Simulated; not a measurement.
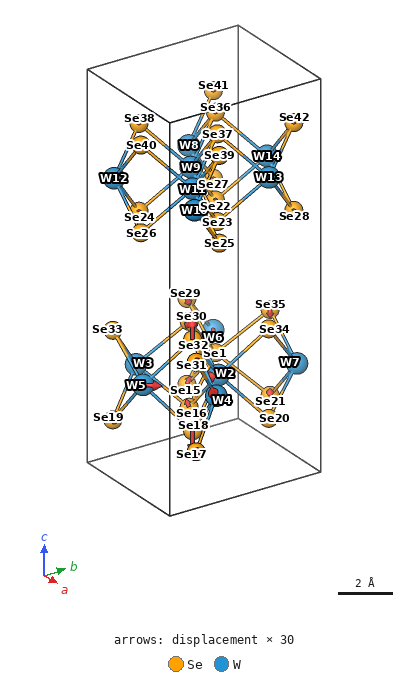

A relaxation of a defect cell of composition W$_{13}$Se$_{29}$ (cell charge +1). The starting structure is drawn; red arrows show the displacements, 30 times their true length.

The picture is a ball-and-stick view of the cell of the calculation, seen slightly off an axis.

Case: Se on a W site (c), charge +1, atoms relaxed at the host's cell.

All numbers below come from DFT PBE, scalar-relativistic, plane waves, PAW. Set-up: plane-wave cutoff 420 eV; k-point mesh 2 × 2 × 2; occupations gaussian; smearing width 0.01 eV; collinear spin; atoms relaxed in a fixed cell; force threshold 0.025 eV/Å; at most 45 steps.

> Describe the change and its energy.

The energy falls by 18.0 meV per cell of the calculation in 2 accepted moves (3 points after the start). The largest force component goes from 0.2 to 0.005 eV/Å. The line search rejected the trial step at point 1 of the run, counted from 0. The largest moves, 0.030 Å, are those of Se18 and Se32. Se32 goes along +c. By element the largest moves are Se 0.030 Å, W 0.026 Å. The lattice vectors keep their values. Some distances before and after: W2–W4 3.186 → 3.142 Å, W3–Se16 2.567 → 2.560 Å, Se1–Se15 2.613 → 2.606 Å, W2–W6 3.172 → 3.178 Å.

Limits of the set-up: the cell is charged, on a uniform background, and energies carry no finite-size correction.

The PBE relaxation behind this (42 atoms in its input) took 13 min on 4 threads of Arm Neoverse V2, with a peak memory of 6.9 GiB. Command: `dft run input.yaml --threads 4 --pin off --max-ram 10240MiB --backend cpu --events-out ev --progress --plain --runs-dir out`. The machine was shared, and the program was a development build.
